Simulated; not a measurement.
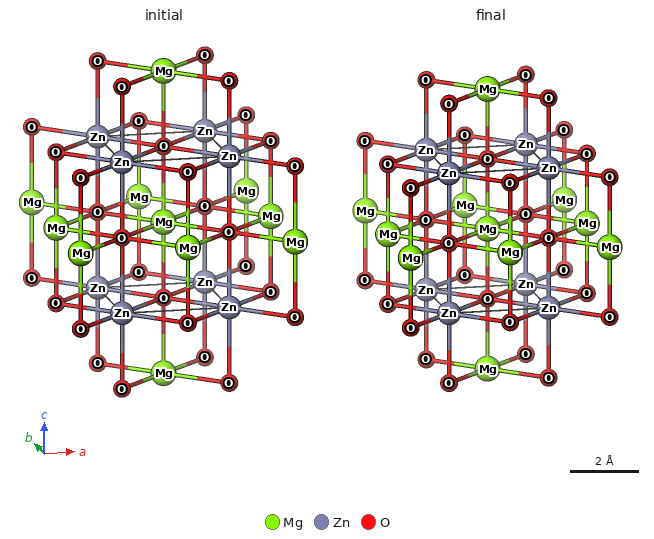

The structure of solid MgZnO2 (a generated structure, set up in P4/mmm) (coarse preliminary run) before (left) and after (right) a relaxation, at one scale.

Style: ball-and-stick. Shown: the cell of the calculation, slightly off an axis.

Level of theory: DFT PBE, scalar-relativistic, plane waves, PAW. Settings: plane-wave cutoff 420 eV; k-point mesh 6 × 6 × 4; occupations gaussian; smearing width 0.1 eV; no spin polarisation; cell and atoms relaxed; force threshold 0.04 eV/Å; at most 70 steps.

**Summarise the run.**

The energy falls by 213 meV per atom in 4 accepted moves (6 points after the start). All forces vanish by symmetry, so only the cell relaxes. The pressure goes from −21.94 to −0.01 GPa. The SCF was repeated twice at an unchanged geometry on a basis and grid sized afresh for the cell, which shifted the energy by 3.6 meV per atom at most. No atom moves by more than 0.005 Å relative to the cell. The volume changes by −20.4 %, with a = b 3.277 → 3.040 Å (−7.3 %), c 4.635 → 4.288 Å (−7.5 %). Some distances before and after: Mg–O 2.317 → 2.144 Å, O–Zn 2.317 → 2.144 Å. The space group stays P4/mmm (No. 123). The run took 17 s on 1 thread of Intel(R) Xeon(R) Processor @ 2.70GHz (shared host), peak memory 0.37 GiB.
